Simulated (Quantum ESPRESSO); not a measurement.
# A series of single points on SnO2

System: SnO2 (P4₂/mnm, 6 atoms in the cell).
Method: Kohn-Sham DFT of a periodic cell, LDA, GBRV 1.5 LDA, no spin polarisation (Quantum ESPRESSO 7.5).

The 7 runs differ only in the geometry, by an even scaling of the cell at fixed fractional positions. The structure derives from an entry of the Crystallography Open Database.

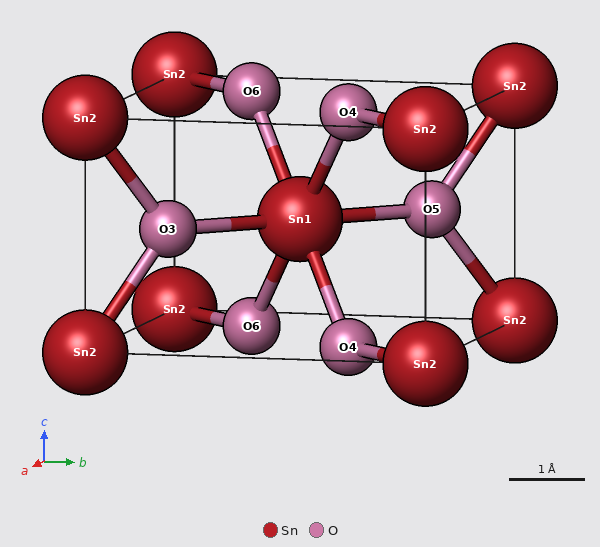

Figure 1. The structure of run 4 (ball-and-stick view of the cell of the calculation, seen slightly off an axis; atoms are numbered from 1 in the order of the input). An atom can appear more than once, as a periodic image.

## Input of run 4
```
&CONTROL
  calculation = 'scf'
  prefix = 'pwscf'
  outdir = './tmp'
  pseudo_dir = './pseudo'
  tstress = .true.
  disk_io = 'nowf'
/
&SYSTEM
  ibrav = 0
  nat = 6
  ntyp = 2
  ecutwfc = 68
  ecutrho = 544
  nbnd = 36
  occupations = 'smearing'
  smearing = 'fd'
  degauss = 0.00367493
/
&ELECTRONS
  conv_thr = 1.2d-09
  electron_maxstep = 120
  mixing_beta = 0.5
/
ATOMIC_SPECIES
Sn   118.7100 sn_lda_v1.4.uspp.F.UPF
O     15.9990 o_lda_v1.2.uspp.F.UPF
CELL_PARAMETERS angstrom
   4.7380000000    0.0000000000    0.0000000000
   0.0000000000    4.7380000000    0.0000000000
   0.0000000000    0.0000000000    3.1865000000
ATOMIC_POSITIONS crystal
Sn     0.5000000000    0.5000000000    0.5000000000
Sn     0.0000000000    0.0000000000    0.0000000000
O      0.8071000000    0.1929000000    0.5000000000
O      0.6929000000    0.6929000000    0.0000000000
O      0.1929000000    0.8071000000    0.5000000000
O      0.3071000000    0.3071000000    0.0000000000
K_POINTS automatic
6 6 8 0 0 0
```

Command:
```bash
OMP_NUM_THREADS=1 mpirun -n 2 pw.x -nk 2 -in pw.in > pw.out
```

Run 2 differs from it as follows:
```diff
-   4.7380000000    0.0000000000    0.0000000000
-   0.0000000000    4.7380000000    0.0000000000
-   0.0000000000    0.0000000000    3.1865000000
+   4.6739651233    0.0000000000    0.0000000000
+   0.0000000000    4.6739651233    0.0000000000
+   0.0000000000    0.0000000000    3.1434339099
```

## Results, with one run withheld

| run | volume per atom (Å³) | free energy per atom, from the lowest run given (meV) | pressure (GPa) | gap on the mesh (eV) |
| --- | --- | --- | --- | --- |
| 1 | 11.207 | 33.02 | 15.38 | 1.90 |
| 2 | 11.445 | ? | ? | ? |
| 3 | 11.684 | 3.50 | 4.47 | 1.39 |
| 4 | 11.922 | 0.00 | −0.10 | 1.15 |
| 5 | 12.161 | 2.93 | −4.16 | 0.92 |
| 6 | 12.399 | 11.56 | −7.77 | 0.71 |
| 7 | 12.637 | 25.28 | −10.98 | 0.50 |

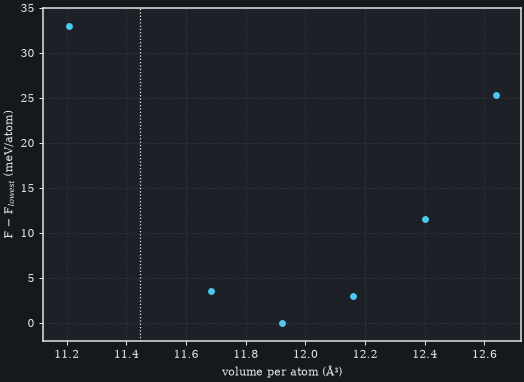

Figure 2. Free energy per atom of the runs given; the dotted line marks run 2.

Fit the runs given and predict run 2.

A cubic polynomial in V^(−2/3) (the Birch–Murnaghan form), fitted to the 6 runs given, misses them by under 0.01 meV per atom. With x = V^(−2/3) − 0.19093 Å⁻², it reads F = 0.18514 − 604.64 x + 4.8918e+05 x² + 9.7153e+05 x³ (meV per atom). At run 2 it gives 14.24 meV per atom, and the run itself gives 14.20. The slope of the fit gives a pressure −dF/dV of 9.82 GPa there, and the run prints 9.60 GPa. The two needn't agree exactly: the fit is approximate, and the printed stress is taken on a finite basis. The fit has its minimum at 11.929 Å³ per atom, where V d²F/dV² gives 215 GPa. Cell shape and fractional positions are held, so this is the stiffness under even scaling; the relaxed bulk modulus wasn't computed. The gap on the mesh goes, without turning, from 1.90 eV in run 1 to 0.50 eV in run 7; run 2 has 1.64 eV. These are gaps of this functional on this mesh, which can miss the band edges; they aren't the measured gap.

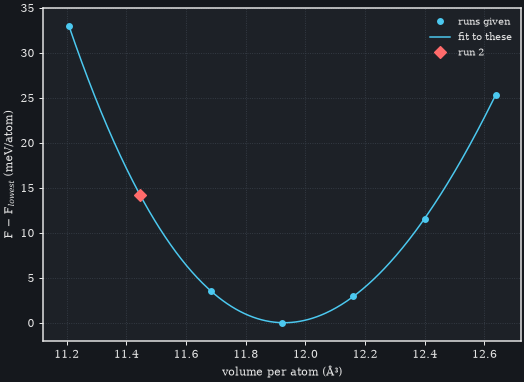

Figure 3. The fit and the withheld run.

## Some lines of the output (run 2)
```
[...]
     number of k points=    50  Fermi-Dirac smearing, width (Ry)=  0.0037
     total energy              =    -446.67113851 Ry
     total energy              =    -447.08423766 Ry
     total energy              =    -447.12465305 Ry
     total energy              =    -447.12570757 Ry
     total energy              =    -447.12593422 Ry
     total energy              =    -447.12595839 Ry
     total energy              =    -447.12596159 Ry
     total energy              =    -447.12596184 Ry
     the Fermi energy is    10.6463 ev
!    total energy              =    -447.12596185 Ry
     The total energy is F=E-TS. E is the sum of the following terms:
     Computing stress (Cartesian axis) and pressure
          total   stress  (Ry/bohr**3)                   (kbar)     P=       95.95
```

Cost: 7 timed runs behind this (LDA single point; inputs of 6 atoms) took 42 to 50 s of wall time each (median 44 s), on 2 MPI ranks of Intel Xeon 6975P-C (Granite Rapids). The hosts were shared with other jobs, which can slow a run.
